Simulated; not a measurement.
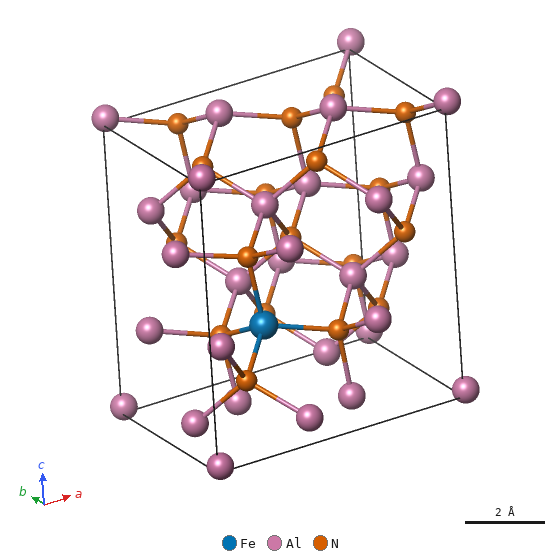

The crystal in a ball-and-stick representation, seen slightly off an axis. The parallelepiped is the supercell. The host is AlN, in a cell of 36 sites, and the cell is neutral.

> Name the defect and give its surroundings.

Iron on an aluminium site (a substitutional impurity). It is bonded to four N in a tetrahedral arrangement at about 2.0 Å.

The calculation used DFT PBE, scalar-relativistic, plane waves, PAW, with cutoff 420 eV, 2×2×2 k-mesh, Gaussian smearing of 0.01 eV, collinear spins.

> Is the defect magnetic?

Yes, a net moment of 5.0 μB per cell in this solution.

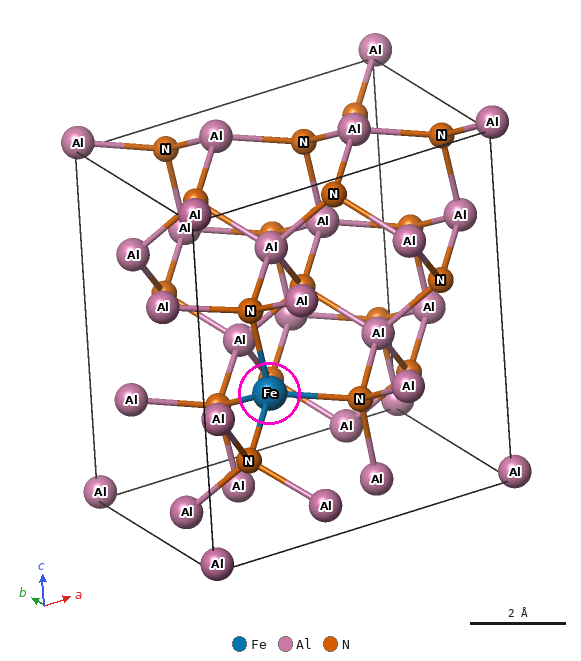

The same cell with a ring at the defect's site.

The atoms were relaxed in the host's cell with DFT PBE, scalar-relativistic, plane waves, PAW.

Run time: the PBE relaxation behind this (36 atoms in its input) took 97 s of wall time on 4 threads of Arm Neoverse V2, with a peak memory of 1.2 GiB. The machine was shared, and the program was a development build.
